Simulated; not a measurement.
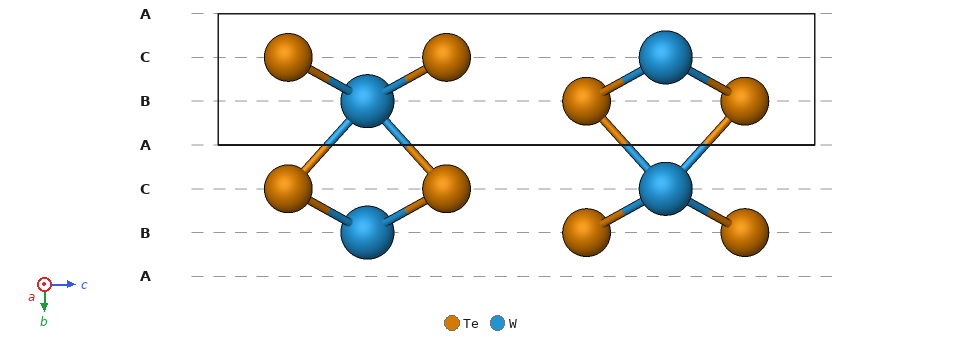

The picture looks along a close-packed row of the hexagonal mesh; c points to the right. The dashed lines mark the three columns A (0, 0), B (1/3, 2/3) and C (2/3, 1/3). The sequence starts with the first layer at or above the cell's origin.

System Te₂W (space group P6_3/mmc, No. 194); source of the atomic positions: coordinates from a relaxation with DFT, PBE-D4, plane waves, PAW.

### Read off the stacking sequence over one period.

Te(C) – W(B) – Te(C) – Te(B) – W(C) – Te(B) (six layers in 13.76 Å).

### How are the Te layers alone stacked?

Te layers alone: CCBB, a sequence in which some neighbouring layers lie directly above each other.

### Which positions between or in the Te layers do the other atoms fill?

W: two trigonal-prismatic sites in each hexagonal cell. Two of the four gaps between Te layers are empty, 3.23 Å wide.

### What short polytype symbol fits?

Polytype symbol 2H, the symbol of a layered MX2 polytype (number of slabs in the repeat and lattice).

Heights of the layers:

| layer | atoms (column) | height (Å) | to next (Å) |
| --- | --- | --- | --- |
| 1 | Te(C) | 1.61 | 1.83 |
| 2 | W(B) | 3.44 | 1.83 |
| 3 | Te(C) | 5.27 | 3.23 |
| 4 | Te(B) | 8.50 | 1.83 |
| 5 | W(C) | 10.32 | 1.83 |
| 6 | Te(B) | 12.15 | 3.23 |

The PBE-D4 relaxation behind this (6 atoms in its input) took 23 s of wall time on 2 threads of AMD EPYC 7R13 (Zen 3), with a peak memory of 0.71 GiB. Launch command: `dft run input.yaml --threads 2 --pin off --max-ram 18432MiB --backend cpu --events-out ev --progress --plain --runs-dir out`. The host was shared, so the time is rough. The program was a development build.
